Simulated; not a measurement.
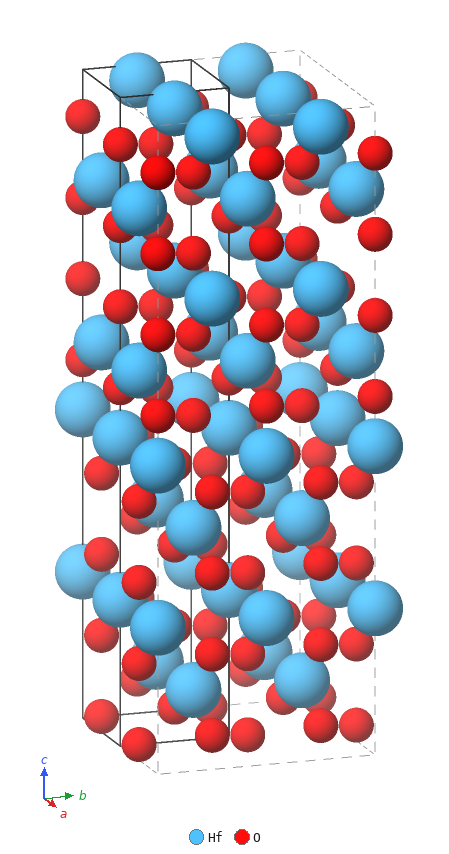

Spheres-only drawing of the structure, looking slightly off an axis. The solid box is one conventional unit cell, and 2×2×1 cells are shown.

HfO$_{2}$, space group Amm2 (No. 38), a = 3.60 Å, b = 3.60 Å, c = 21.06 Å, α = 90.00°, β = 90.00°, γ = 90.00°.

The calculation: DFT PBE, scalar-relativistic, plane waves, PAW, with plane waves up to 420 eV, k-points about 0.30 Å⁻¹ apart, Gaussian smearing of 0.05 eV, no spin polarisation.

Predict the gap.

A semiconductor at this level, with a gap of 1.63 eV on the k-mesh (the true edges may lie between mesh points, so the gap can be somewhat smaller).

Would the cell expand or shrink if it could?

The computed pressure is 10.3 GPa (compressed: it would expand). The stress isn't hydrostatic: its largest component is 32.9 GPa in size.

The model was built from a structure listed in the Materials Project. The cell was then strained or its atoms displaced on purpose. A calculation with the program used it as input.

At this level of theory the cell isn't at rest (compressed, at 10 GPa and forces up to 19.4 eV/Å), so its distances can differ from those at equilibrium, the more so the softer the solid.

Time and hardware: the PBE single point behind this (12 atoms in its input) took 18 s of wall time on 2 threads of Arm Neoverse V2, with a peak memory of 0.57 GiB. Launch command: `dft run input.yaml --threads 2 --pin off --max-ram 5120MiB --backend cpu --events-out ev --progress --plain --runs-dir out`. The host was shared with other jobs. The program was a development build.
